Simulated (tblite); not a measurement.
System: Nb₂CS₂, space group R-3m (No. 166).

Input of the run:
```
import json
import numpy as np
from ase import Atoms
from ase.units import Bohr, Hartree, GPa, kB
from tblite.interface import Calculator

atoms = Atoms(['Nb', 'Nb', 'S', 'S', 'C'],
    cell=[[1.6370000000, 0.9451223907, 8.4883333333],
     [-1.6370000000, 0.9451223907, 8.4883333333],
     [0.0000000000, -1.8902447813, 8.4883333333]],
    scaled_positions=[[0.6260000000, 0.6260000000, 0.6260000000],
     [0.3740000000, 0.3740000000, 0.3740000000],
     [0.7700000000, 0.7700000000, 0.7700000000],
     [0.2300000000, 0.2300000000, 0.2300000000],
     [0.0000000000, 0.0000000000, 0.0000000000]],
    pbc=True)
n = len(atoms)
atoms = atoms.repeat((2, 2, 2))
calc = Calculator("GFN1-xTB", atoms.numbers, atoms.positions / Bohr, charge=0, uhf=0,
                  lattice=atoms.cell[:] / Bohr, periodic=atoms.pbc)
calc.set("accuracy", 1.0)
calc.set("temperature", 580.2 * kB / Hartree)
calc.set("max-iter", 150)
res = calc.singlepoint()
energy = res.get("energy") * Hartree
forces = -res.get("gradient") * Hartree / Bohr
stress = res.get("virial") * Hartree / atoms.get_volume() / GPa
levels, occ = np.atleast_2d(res.get("orbital-energies")) * Hartree, np.atleast_2d(res.get("orbital-occupations"))
print(f"energy per atom {energy / len(atoms):.6f} eV, pressure {-np.trace(stress) / 3:.3f} GPa")
for s, f, c in zip(atoms.symbols[:n], forces, res.get("charges")):
    print(f"{s:2s} force {f[0]:10.5f} {f[1]:10.5f} {f[2]:10.5f} eV/A  charge {c:8.4f}")
json.dump(dict(energy=energy, forces=forces.tolist(), stress=stress.tolist(), charges=res.get("charges").tolist(),
               levels=levels.tolist(), occupations=occ.tolist()), open("results.json", "w"))
```

Command:
```bash
python run.py
```

Calculation (tblite 0.8.0): tight-binding or semiempirical theory, no spin polarisation; energies at scaled volumes of the given cell, shape and fractions fixed, counted from the fit's minimum, third-order Birch-Murnaghan fit. Level: GFN1-xTB.

| setting | value |
| --- | --- |
| k mesh | 1×1×1 |
| occupations | Fermi–Dirac |
| smearing width | 0.05 eV |
| potentials | the method's own minimal valence basis |
| program settings | supercell 2,2,2 |

What does the calculation give for the energy against volume? The volume takes the values 14.81, 15.13, 15.44, 15.76, 16.07, 16.39, 16.70 Å³/atom.

A third-order Birch–Murnaghan fit gives V0 = 16.40 Å³/atom, B0 = 101 GPa and B′ = 6.3. The energy is 61.84 meV/atom at volume 14.81 Å³/atom and 1.74 meV/atom at 16.70 Å³/atom; the lowest computed point is at volume 16.39 Å³/atom (−0.01 meV/atom), and no other minimum shows.

```json
{"volume (Å³/atom)": "14.81", "energy (meV/atom)": "61.84"}
{"volume (Å³/atom)": "15.13", "energy (meV/atom)": "37.70"}
{"volume (Å³/atom)": "15.44", "energy (meV/atom)": "20.26"}
{"volume (Å³/atom)": "15.76", "energy (meV/atom)": "8.65"}
{"volume (Å³/atom)": "16.07", "energy (meV/atom)": "2.12"}
{"volume (Å³/atom)": "16.39", "energy (meV/atom)": "-0.01"}
{"volume (Å³/atom)": "16.70", "energy (meV/atom)": "1.74"}
```

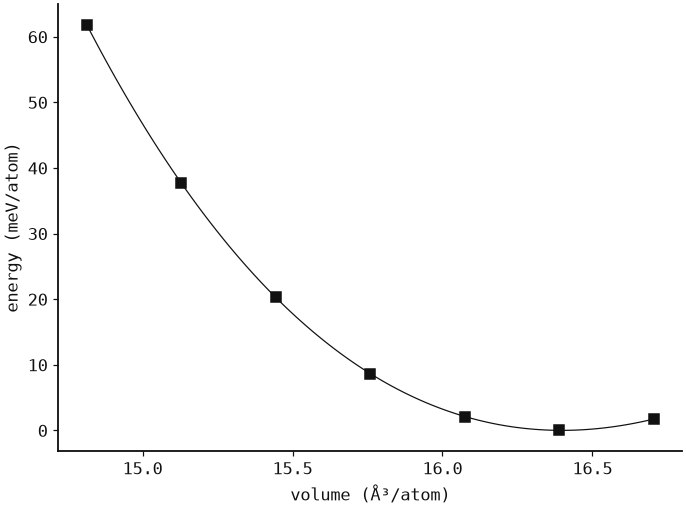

Note: gamma point supercell; settings unsound, not the property of this crystal; shape and atomic fractions are frozen while scaling, which makes layered, chain and framework solids too stiff.

Time and hardware: 8 timed runs behind this took 3.2 to 23 s of wall time each (median 3.2 s), on one thread of Arm Neoverse V2. The hosts were shared with other jobs, which can slow a run.
